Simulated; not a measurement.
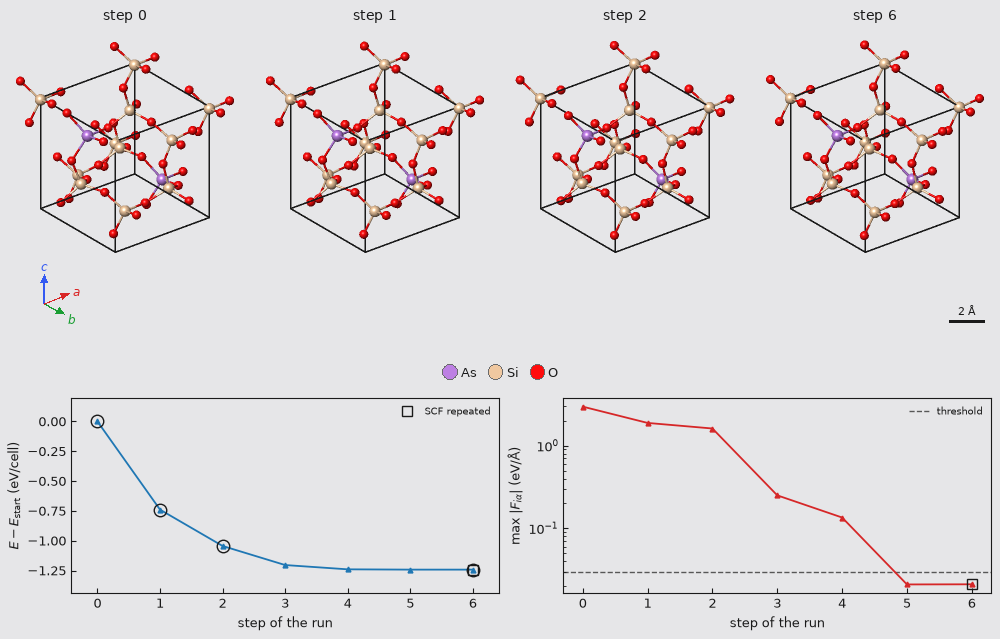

Frames of a relaxation of a defect cell of composition Si₇AsO₁₆ (cell charge +1), marked on the history of the run. A ball-and-stick model of the cell of the calculation, seen from a free direction.

Theory: DFT PBEsol, scalar-relativistic, plane waves, PAW.

Input file:
```yaml
crystal:
  lattice:
    - [-4.9817508079, -4.9817508079, 0.0]
    - [-4.9817508079, 4.9817508079, 0.0]
    - [0.0, 0.0, -7.3354258847]
  atoms:
    - { symbol: As, position: [0.5, 0.0, 0.5] }
    - { symbol: Si, position: [0.5, 0.5, 0.0185777989] }
    - { symbol: Si, position: [1.0, 0.5, 0.5] }
    - { symbol: Si, position: [1.0, 1.0, -0.0185777989] }
    - { symbol: Si, position: [0.2381870514, 0.2426253185, 0.2428713927] }
    - { symbol: Si, position: [0.2573746815, 0.7381870514, 0.7571286073] }
    - { symbol: Si, position: [0.7618129486, 0.7573746815, 0.2428713927] }
    - { symbol: Si, position: [0.7426253185, 0.2618129486, 0.7571286073] }
    - { symbol: O, position: [0.2897378818, 0.0518403937, 0.3608297954] }
    - { symbol: O, position: [0.3203786488, 0.5721014275, 0.8980949329] }
    - { symbol: O, position: [0.8350021552, 0.5880267961, 0.373177363] }
    - { symbol: O, position: [0.8215518234, 0.0733569192, 0.8599717062] }
    - { symbol: O, position: [0.0721014275, 0.1796213512, 0.1019050671] }
    - { symbol: O, position: [0.0880267961, 0.6649978448, 0.626822637] }
    - { symbol: O, position: [0.5733569192, 0.6784481766, 0.1400282938] }
    - { symbol: O, position: [0.5518403937, 0.2102621182, 0.6391702046] }
    - { symbol: O, position: [0.4266430808, 0.3215518234, 0.1400282938] }
    - { symbol: O, position: [0.4481596063, 0.7897378818, 0.6391702046] }
    - { symbol: O, position: [0.9278985725, 0.8203786488, 0.1019050671] }
    - { symbol: O, position: [0.9119732039, 0.3350021552, 0.626822637] }
    - { symbol: O, position: [0.1649978448, 0.4119732039, 0.373177363] }
    - { symbol: O, position: [0.1784481766, 0.9266430808, 0.8599717062] }
    - { symbol: O, position: [0.7102621182, 0.9481596063, 0.3608297954] }
    - { symbol: O, position: [0.6796213512, 0.4278985725, 0.8980949329] }
  host:
    lattice:
      - [-2.490875404, 2.490875404, 3.6677129423]
      - [2.490875404, -2.490875404, 3.6677129423]
      - [2.490875404, 2.490875404, -3.6677129423]
    atoms:
      - { symbol: Si, position: [0.0, 0.0, 0.0] }
      - { symbol: Si, position: [0.75, 0.25, 0.5] }
      - { symbol: O, position: [0.375, 0.2214284677, 0.3464284677] }
      - { symbol: O, position: [0.9714284677, 0.625, 0.8464284677] }
      - { symbol: O, position: [0.7785715323, 0.125, 0.1535715323] }
      - { symbol: O, position: [0.875, 0.0285715323, 0.6535715323] }
total_charge: 1
basis:
  ecutwfc: 420
  xc_grid: 2
kpoints:
  mp_grid: { grid: [2, 2, 2], shift: [0.5, 0.5, 0.5] }
hamiltonian:
  xc: pbesol
scf:
  occupations: { method: gaussian, width: 0.02 }
output:
  forces: true
  stress: false
  eigenvalues: true
  charged_corrections:
    defect_position: [0.5, 0.0, 0.5]
    epsilon: [[3.8701, 0.0, 0.0], [0.0, 3.8701, 0.0], [0.0, 0.0, 4.095]]
relax:
  adjacent_minimum: "off"
  f_tol: 0.03
  max_steps: 40
```

Launched with:
```bash
dft run input.yaml --threads 8 --pin off --max-ram 16384MiB --backend cpu --events-out ev --progress --plain --runs-dir out
```

Q: What happens along the run?

A: The energy falls by 1.242 eV per cell of the calculation in 5 accepted moves (6 points after the start). Largest force component: 3 eV/Å at the start, 0.021 eV/Å at the end. 1 step only repeated the SCF at the same geometry. The largest moves, 0.19 Å, are those of O9, O16, O18 and O23. O23 goes along [−2 −1 1]. By element the largest moves are O 0.19 Å, Si 0.09 Å. As stays in place. The lattice vectors keep their values. Among the contacts that change: As1–O16 1.836 → 1.689 Å, Si5–O9 1.639 → 1.683 Å, Si5–O13 1.623 → 1.609 Å, Si5–O17 1.625 → 1.611 Å. Bond angles that change, for instance: As1–O16–Si8 129.5° → 137.4°, Si2–O10–Si6 141.7° → 145.8°, O10–Si2–O24 114.1° → 110.7°. The run took 6.7 s on 8 threads of Arm Neoverse V2, with other jobs on the host, peak memory 0.54 GiB. From step 0 to 1: O atoms move most (0.07 Å), energy −0.739 eV per cell of the calculation. From step 1 to 2: O atoms move most (0.14 Å), energy −0.305 eV per cell of the calculation. From step 2 to 6: O atoms move most (0.05 Å), energy −0.198 eV per cell of the calculation.

```tsv
step	E − E(0), meV/atom	largest force component, eV/Å	note
0	0.00	2.9627	
1	-30.80	1.8819	
2	-43.50	1.6114	
3	-50.16	0.2503	
4	-51.66	0.1350	
5	-51.76	0.0209	
6	-51.76	0.0210	same geometry, SCF repeated
```

Limits of the set-up: the periodic images lie only 7.0 Å apart, so the values are limited by the cell's size; the cell is charged, on a uniform background, and energies carry no finite-size correction.
